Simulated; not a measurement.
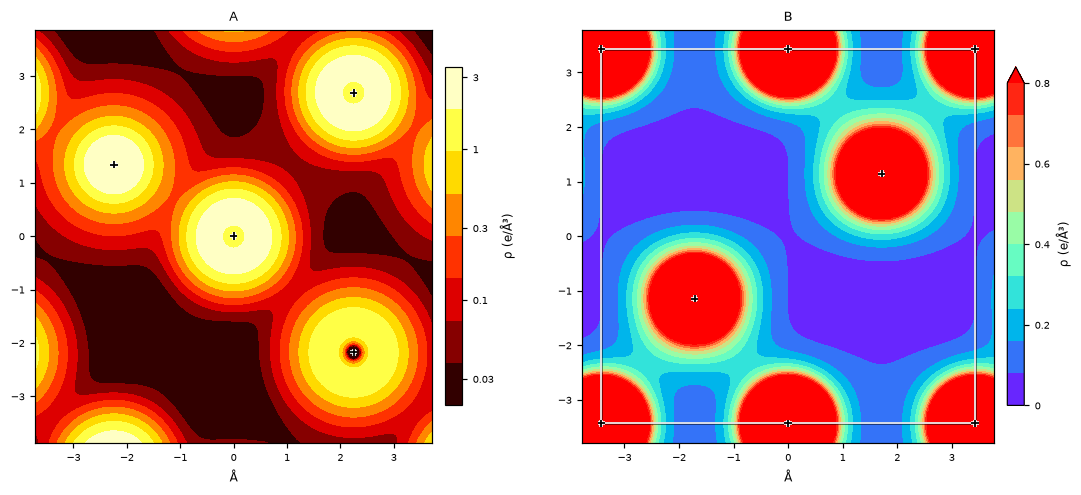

The valence pseudo-density of 2 systems, each on a plane through atoms (crosses mark nuclei in the plane).

Computed with DFT, r2SCAN, plane waves, PAW.

System 1: Sr$_{2}$NCl, the (010) plane of the conventional cell. Space group C2/m; started from the measured structure prototype, which need not be the ambient phase; changed on purpose from its base cell (uniaxial x strain +0.7%).

System 2: InAs, the (110) plane of the conventional cell. Space group P6₃/mmc; started from the NiAs prototype, which need not be the ambient phase.

> Match each panel to its system.

Panel A is system 1, Sr$_{2}$NCl: the plane holds Sr, N and Cl. Sr–N (2.61 Å): ρ is about 0.24 e/Å³ halfway. Panel B is system 2, InAs: the plane holds In and As. In–As (2.86 Å): ρ is about 0.27 e/Å³ halfway.

Wall times with 4 atoms in the input: r2SCAN single point, 17 s on 4 threads of Arm Neoverse V1; r2SCAN relaxation, 25 s on 2 threads of Arm Neoverse V2. This isn't a like-for-like benchmark. The hosts were shared, and the program was a development build.
